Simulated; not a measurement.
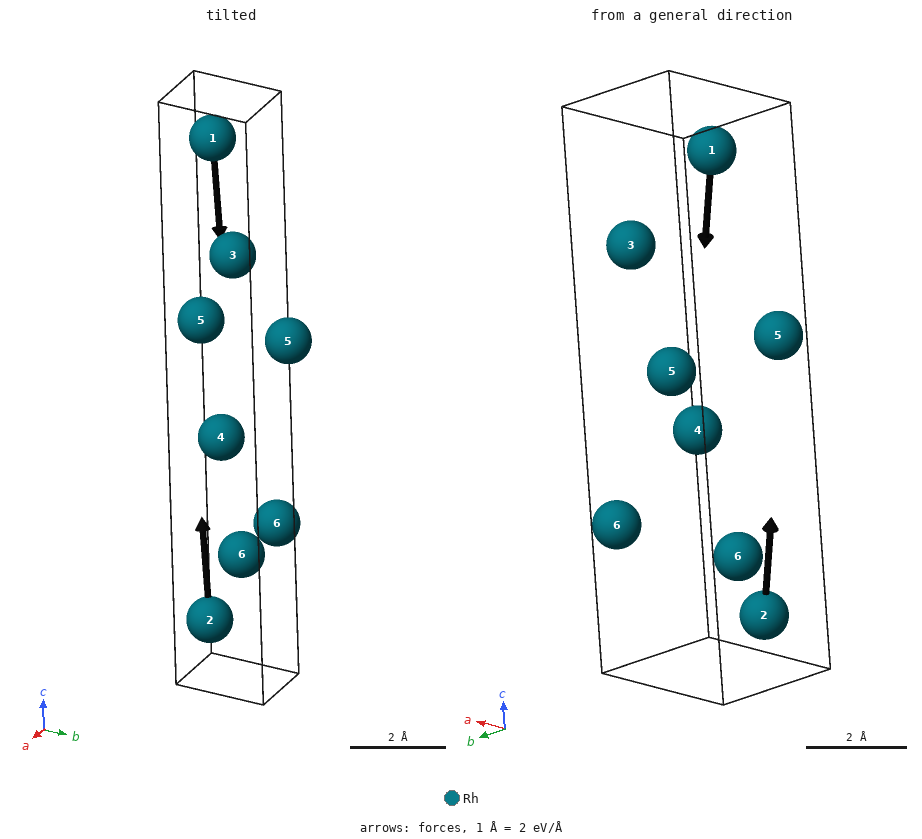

Shown here is a spheres-only view of the crystal, taken slightly off an axis and from a general direction. Lines trace the edges of the cell (the run's own, in a reduced setting). The arrows are the computed forces on the atoms.

System: Rh. Setup: DFT PBEsol, scalar-relativistic, plane waves, PAW; an energy cutoff of 420 eV, k-points about 0.11 Å⁻¹ apart, Gaussian smearing of 0.15 eV, no spin polarisation.

> Would an optimiser stop at this geometry?

No. The atoms still feel forces of up to about 3.6 eV/Å, far above a usual threshold of 0.01 to 0.03 eV/Å.

> Identify the atom with the maximum force.

Rh1 and Rh2, about 3.6 eV/Å.

It derives from a structure as deposited in the Crystallography Open Database. The cell was then strained or its atoms displaced on purpose. It was the input of a calculation with the program.

Time and hardware: the PBEsol single point behind this (6 atoms in its input) took 41 s of wall time on 2 threads of Intel Xeon 6975P-C (Granite Rapids), with a peak memory of 2.5 GiB. The host was shared, so the time is rough. The program was a development build.
